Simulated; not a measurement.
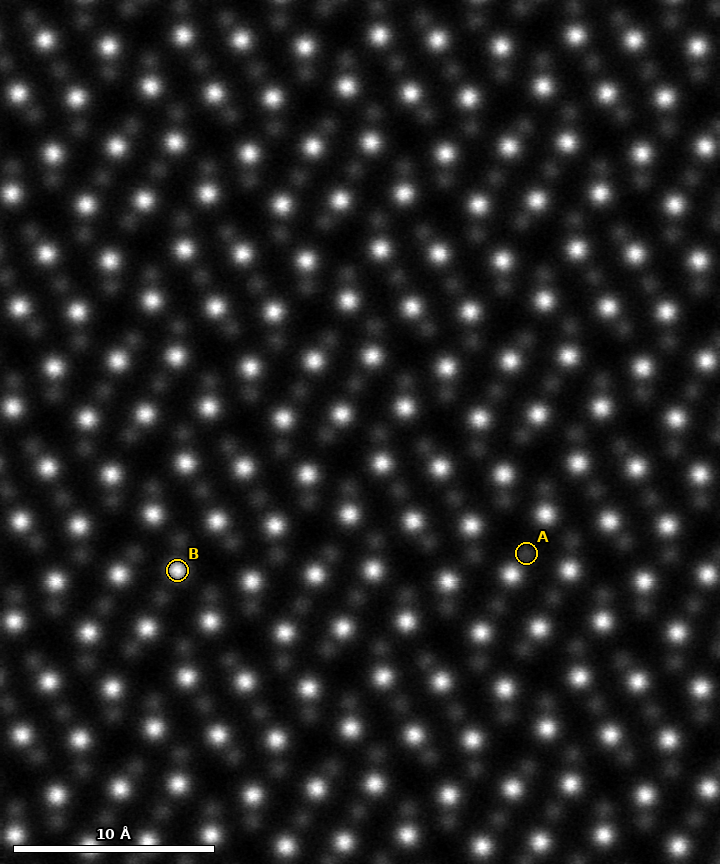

iDPC-like image of Hf3N4 (Pnma, No. 62) along [010]. Simulated as the projected potential of neutral atoms (B = 0.8 Å²) blurred by a 0.52 Å probe, the thin-sample limit of integrated differential phase contrast. Shot noise and a slight drift were added. Structure used: coordinates from a relaxation with DFT PBE, scalar-relativistic, plane waves, PAW.

```cif
data_structure
_symmetry_space_group_name_H-M 'Pnma'
_symmetry_Int_Tables_number 62
_cell_length_a 9.8536
_cell_length_b 3.2506
_cell_length_c 10.7412
_cell_angle_alpha 90.000
_cell_angle_beta 90.000
_cell_angle_gamma 90.000
_cell_volume 344.04
loop_
_atom_site_label
_atom_site_type_symbol
_atom_site_symmetry_multiplicity
_atom_site_Wyckoff_symbol
_atom_site_fract_x
_atom_site_fract_y
_atom_site_fract_z
_atom_site_occupancy
Hf1 Hf 4 c 0.06979 0.75000 0.87500 1
Hf2 Hf 4 c 0.10634 0.75000 0.40680 1
Hf3 Hf 4 c 0.22672 0.75000 0.14584 1
N1 N 4 c 0.00868 0.75000 0.22464 1
N2 N 4 c 0.10320 0.25000 0.52989 1
N3 N 4 c 0.14158 0.25000 0.01749 1
N4 N 4 c 0.23857 0.25000 0.28492 1
```

**Name the elements in each circled column.**

A: N (1 N per 3.25 Å along the beam; about 20 % of the brightest peak). B: Hf (1 Hf per 3.25 Å along the beam; the brightest kind). Brightness is counted from the darkest point of the image.

Time and hardware: the PBE cell relaxation behind this (28 atoms in its input) took 4.2 min of wall time on 4 threads of Intel Xeon Platinum 8259CL (Skylake/Cascade Lake), with a peak memory of 3.6 GiB. Command: `dft run input.yaml --threads 4 --pin off --max-ram 10240MiB --backend cpu --events-out ev --progress --plain --runs-dir out`. The host was shared with other jobs. The program was a development build.
